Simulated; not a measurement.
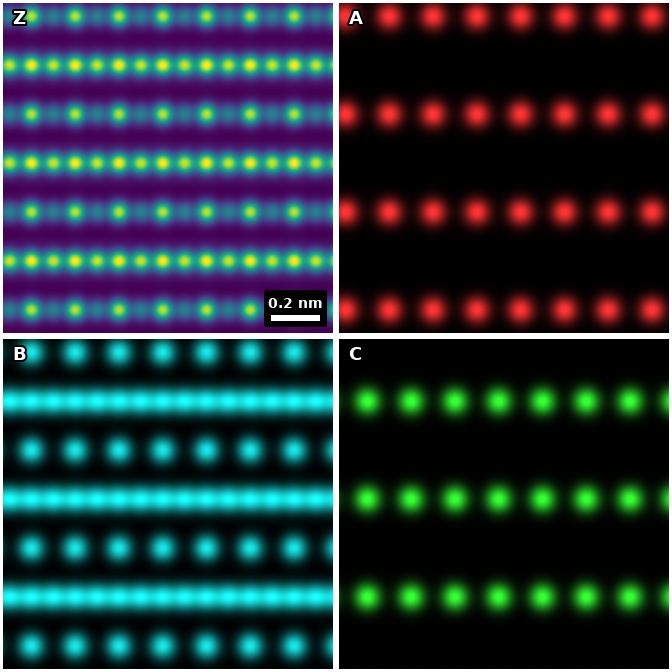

Ti$_{3}$AlN (Pm-3m, No. 221) along [210]. Panel Z: Simulated incoherent Z contrast: every atom adds Z^1.8 spread by a probe of 0.64 Å full width; channelling and multiple scattering are left out. The probe carries 25 % of its weight in a tail 2.5 times as wide. The display is stretched by a gamma of 0.8; percentages refer to the linear signal. The other panels are simulated element maps (the number of atoms of one element along the beam, blurred by 0.9 Å; each on its own scale, no channelling). Structure: the geometry given to an electronic-structure calculation, possibly off equilibrium.

```cif
data_structure
_symmetry_space_group_name_H-M 'P 1'
_symmetry_Int_Tables_number 1
_cell_length_a 4.1267
_cell_length_b 4.1267
_cell_length_c 4.1267
_cell_angle_alpha 90.000
_cell_angle_beta 90.000
_cell_angle_gamma 90.000
_cell_volume 70.27
loop_
_atom_site_label
_atom_site_type_symbol
_atom_site_fract_x
_atom_site_fract_y
_atom_site_fract_z
_atom_site_occupancy
Ti1 Ti 0.50000 0.00000 0.50000 1
Ti2 Ti 0.50000 0.50000 0.00000 1
Ti3 Ti 0.00000 0.50000 0.50000 1
Al1 Al 0.00000 0.00000 0.00000 1
N1 N 0.50000 0.50000 0.50000 1
```

Q: Which element does each lettered map show?

A: Al, B: Ti, C: N. The projected cell (1.85 × 4.13 Å, 90°) holds 4 columns: 2 of Ti, 1 of Ti + N and 1 of Al. Columns shared by several elements: Ti + N.

A run of the PBE single point behind this (5 atoms in its input) took 1.7 min of wall time on one thread of Intel Xeon Platinum 8259CL (Skylake/Cascade Lake). The command was `dft run input.yaml --threads 1 --pin off --max-ram 2560MiB --backend cpu --events-out ev --progress --plain --runs-dir out`. The host was shared, and the program was a development build.
